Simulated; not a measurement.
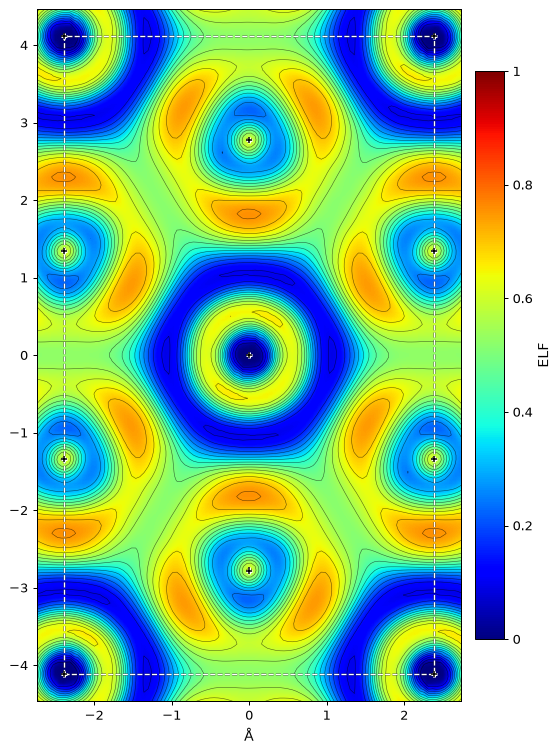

The ELF on a plane through atoms (crosses mark nuclei in the plane).

The calculation used an electronic-structure code, Kohn-Sham DFT of a periodic cell, HSE06, built-in PAW.

Candidates:
A. TePt, a = 4.21 Å, b = 4.21 Å, c = 5.60 Å, α = 90.00°, β = 90.00°, γ = 120.00°. Space group P6₃/mmc; a cell that goes back to a database of computed crystals (as listed there, or changed since), not necessarily the ambient phase.
B. TiSi₂, a = 4.78 Å, b = 8.24 Å, c = 8.53 Å, α = 90.00°, β = 90.00°, γ = 90.00°. Space group Fddd; a cell that goes back to a database of computed crystals (as listed there, or changed since), not necessarily the ambient phase.
C. Ge, a = 5.09 Å, b = 5.90 Å, c = 9.99 Å, α = 90.00°, β = 90.00°, γ = 90.00°. Space group Fmmm; a cell that goes back to a database of computed crystals (as listed there, or changed since), not necessarily the ambient phase.

**Which system is this?**

Candidate B: TiSi₂ on the (001) plane of the conventional cell, which holds Ti and Si. Ti–Si (2.74 Å): the ELF peaks at about 0.75 in the valence shell of Si, 1.0 Å from its nucleus, and is about 0.40 at the midpoint.

Wall times: HSE06 cell relaxation (2 runs, 4 atoms), 78 s to 2.6 min each; HSE06 band structure (6 atoms), 3.8 min. They ran on one NVIDIA H100 GPU, with 2 threads of AMD EPYC 7R13 (Zen 3). The times give a sense of scale, and aren't a controlled comparison. The hosts were shared with other jobs. The program was a development build.
